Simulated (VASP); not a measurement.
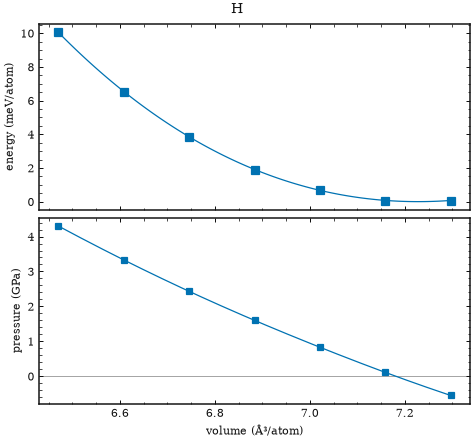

The picture above shows the energy and pressure against volume for H, space group P4/mmm (No. 123).

Cell as given: a = 2.650 Å, b = 2.650 Å, c = 0.980 Å, α = 90.00°, β = 90.00°, γ = 90.00°; 1 atom.

Calculation (VASP 6.6.1): plane-wave DFT, no spin polarisation; energies at scaled volumes of the given cell, shape and fractions fixed, counted from the fit's minimum, third-order Birch-Murnaghan fit. Level: PBE.

k mesh 10×10×26; occupations Fermi–Dirac; smearing width 0.05 eV; potentials VASP PAW PBE potentials, recommended; wave cutoff 520 eV.

The printed pressures vanish at a volume slightly off the minimum of the energy fit, as a finite basis (Pulay stress) and smearing make them.

Give the fitted equation-of-state parameters.

A third-order Birch–Murnaghan fit gives V0 = 7.23 Å³/atom, B0 = 34.9 GPa and B′ = 3.1.

How does the pressure vary with volume?

It falls from 4.30 GPa at volume 6.4706 Å³/atom to −0.55 GPa at 7.2967 Å³/atom, and changes sign near 7.18 Å³/atom.

Limits of the calculation: the atomic fractions, and in a volume scan the shape, are frozen while scaling, which makes layered, chain and framework solids too stiff.

The computed values:

| volume (Å³/atom) | energy (meV/atom) | pressure (GPa) |
| --- | --- | --- |
| 6.4706 | 10.06 | 4.30 |
| 6.6083 | 6.54 | 3.33 |
| 6.7460 | 3.86 | 2.43 |
| 6.8836 | 1.91 | 1.60 |
| 7.0213 | 0.67 | 0.83 |
| 7.1590 | 0.07 | 0.11 |
| 7.2967 | 0.07 | −0.55 |

Wall time of the runs: PBE single point, 3.5 s; PBE equation of state (7 runs), 3.9 to 27 s each. They ran on one MPI rank of AMD EPYC 9R45 (Zen 5). Launch command: `mpirun -np 1 vasp_std > vasp.out`. Each time covers all that its run computed. The hosts were shared with other jobs, which can slow a run.
